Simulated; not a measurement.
**A Fermi-surface study of YbSe in space group Fm-3m**

```
Yb Se
1.0
     0.00000    2.93350    2.93350
     2.93350    0.00000    2.93350
     2.93350    2.93350    0.00000
Yb Se
1 1
Direct
  0.00000 0.00000 0.00000
  0.50000 0.50000 0.50000
```

The calculation used DFT PBE, scalar-relativistic, plane waves, PAW; levels and slopes on a dense k mesh at the converged density. Started with collinear moments, which vanished: the result is non-magnetic and both spins have the same bands. Mesh 34×34×34, interpolated with the band slopes. Cell and positions as given, without relaxation.

## 1. The sheets

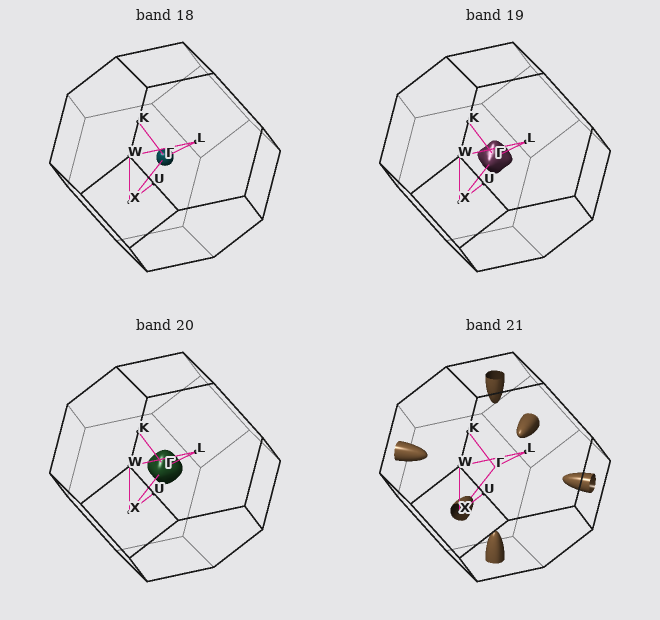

The figure shows the computed Fermi surface of this crystal. Each panel holds one band. The brighter face of a sheet looks towards empty states.

Question: Describe the Fermi surface sheet by sheet.

Answer: Four bands cross the Fermi level; this is a semimetal: only small electron and hole pockets.

Band 18: one hole pocket centred at Γ (0.06 % of the zone).
Band 19: one hole pocket centred at Γ (0.33 % of the zone).
Band 20: one hole pocket centred at Γ (0.46 % of the zone).
Band 21: three electron pockets centred at X (each 0.28 % of the zone).
A pocket cut by a face of the zone is counted once with the part on the opposite face.
The shape of the surface of band 18, band 19 and band 20 changes its kind within 0.05 eV of this level, so small parts may appear, vanish, join or separate.

## 2. Weight on the atoms

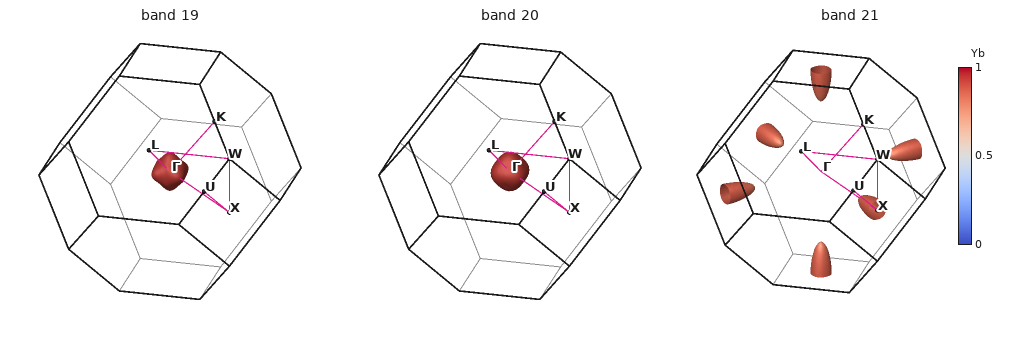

Fermi surface of this crystal (the three sheets of greatest area among four bands), coloured by the weight of the states on Yb (Voronoi cells).

Question: How much Yb character do the sheets have, and what else?

Answer: Band 19: Yb (93 %). Band 20: Yb (93 %). Band 21: Yb (85 %) and Se (15 %).

## 3. Cuts and bands

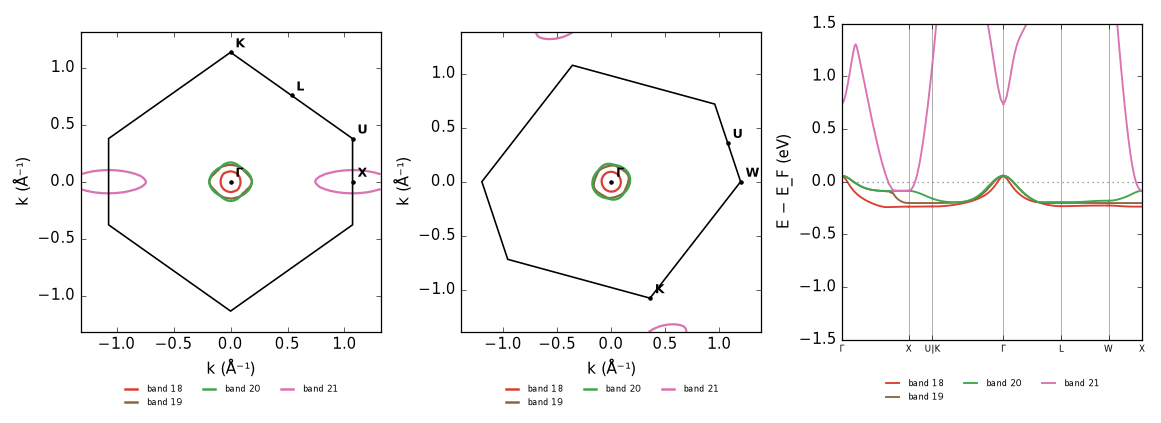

This crystal: cuts through the Fermi surface in the plane through Γ, X and L and the plane through Γ, W and U, and the bands that cross the Fermi level.

Question: For each band, read its level at the labelled points (eV from the Fermi level).

Answer:
| band | Γ | X | L |
| --- | --- | --- | --- |
| band 18 | +0.06 | −0.24 | −0.23 |
| band 19 | +0.06 | −0.20 | −0.20 |
| band 20 | +0.06 | −0.09 | −0.19 |
| band 21 | +0.74 | −0.09 | above |

Negative values are filled states; "above" and "below" lie outside the plotted window.

The f shell has no Hubbard term here, so f bands at the Fermi level, and with them the metal itself, can be an artefact. Semilocal functionals overstate band overlaps, so a small overlap like this can be a small gap in truth. Spin-orbit coupling is left out; with Yb and Se it can split, shift or remove sheets. Necks and pockets thinner than about two mesh steps aren't resolved, so separate pockets may in truth be joined.

The run (self-consistency and the dense mesh) took 2 min on 1 thread of Arm Neoverse V1 (shared host), peak memory 1.3 GiB.
